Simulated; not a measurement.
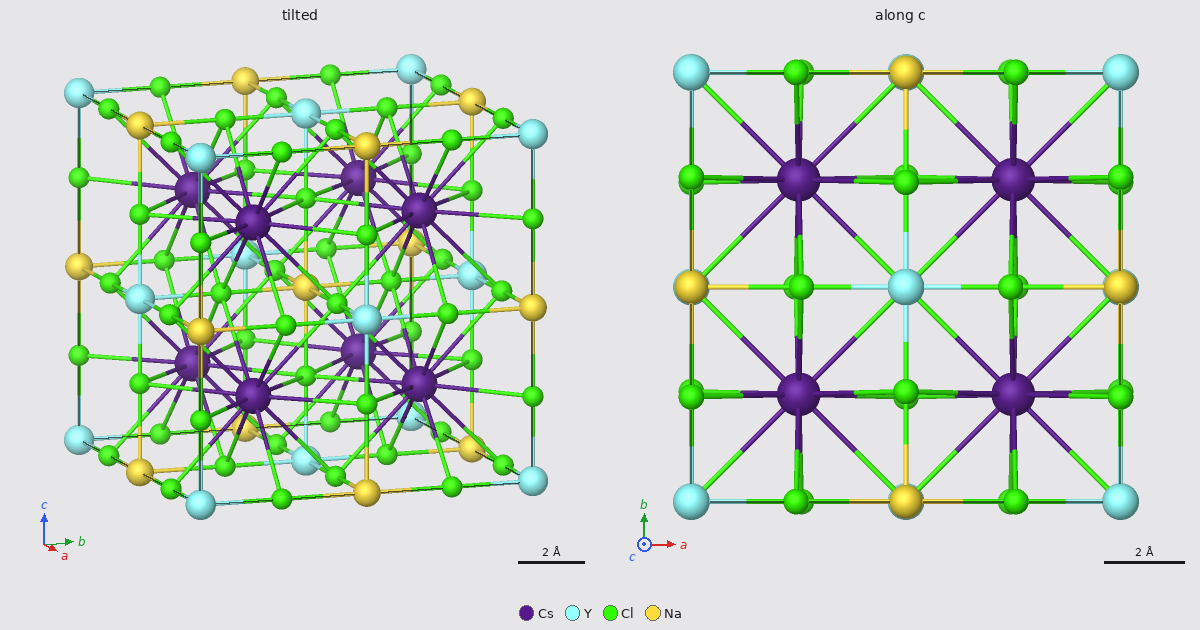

This ball-and-stick model is shown slightly off an axis and along the c axis. Thin lines show the conventional unit cell, with boundary atoms drawn in all their periodic places. Cell: a = 10.82 Å, b = 10.82 Å, c = 10.82 Å, α = 90.00°, β = 90.00°, γ = 90.00°.

The geometry is that of a structure as deposited in the Crystallography Open Database, scaled to 102.4 % of the listed volume, without relaxation. A calculation with the program used it as input.

Question: What is this?

Answer: The material is Cs2NaYCl6. Space group: Fm-3m (No. 225). Lattice: face-centred cubic. It adopts the structure known as double perovskite (elpasolite, K₂NaAlF₆ type). With Z = 4, the cell contains 8 Cs, 4 Na, 4 Y, 24 Cl. About every Cs there are twelve Cl in a cuboctahedral arrangement at about 3.8 Å. About every Y there are six Cl in an octahedral arrangement at about 2.6 Å. The coordination shell of Cl holds four Cs, one Y and one Na in a distorted octahedral arrangement (about 3.8 Å to Cs, 2.6 Å to Y, 2.8 Å to Na). Na bonds to six Cl in an octahedral arrangement at about 2.8 Å. With all bonds counted the structure is a three-dimensional framework. Leaving out the bonds to Cs and Na, what remains is separate YCl6 groups.

Method used: DFT, PAW plane waves, PBE. It ran with a cutoff energy of 420 eV, k-points about 0.25 Å⁻¹ apart, Fermi-Dirac smearing of 0.1 eV, no spin polarisation.

Question: How large a gap does the method give, if there is one?

Answer: An insulator at this level, with a gap of 5.08 eV on the k-mesh.

Question: List the Bader charges.

Answer: Cs +0.88 e; Na +0.87 e; Y +2.11 e; Cl -0.79 e.

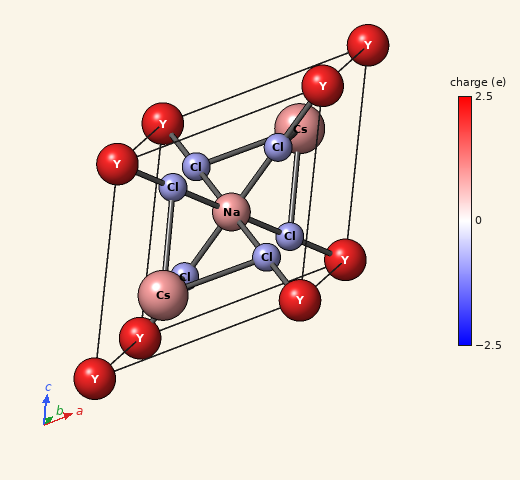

The atoms coloured by those charges. The run's cell of 10 atoms is drawn, so axes and origin can differ from the first picture.

Question: Is this an equilibrium geometry for the method given?

Answer: No. The largest force is 0.06 eV/Å, on Cl. The pressure is 0.3 GPa, so the cell would expand.

Timing: the run behind this (10 atoms in its input) needed 89 s of wall time on one thread (processor not recorded). The program was a development build.
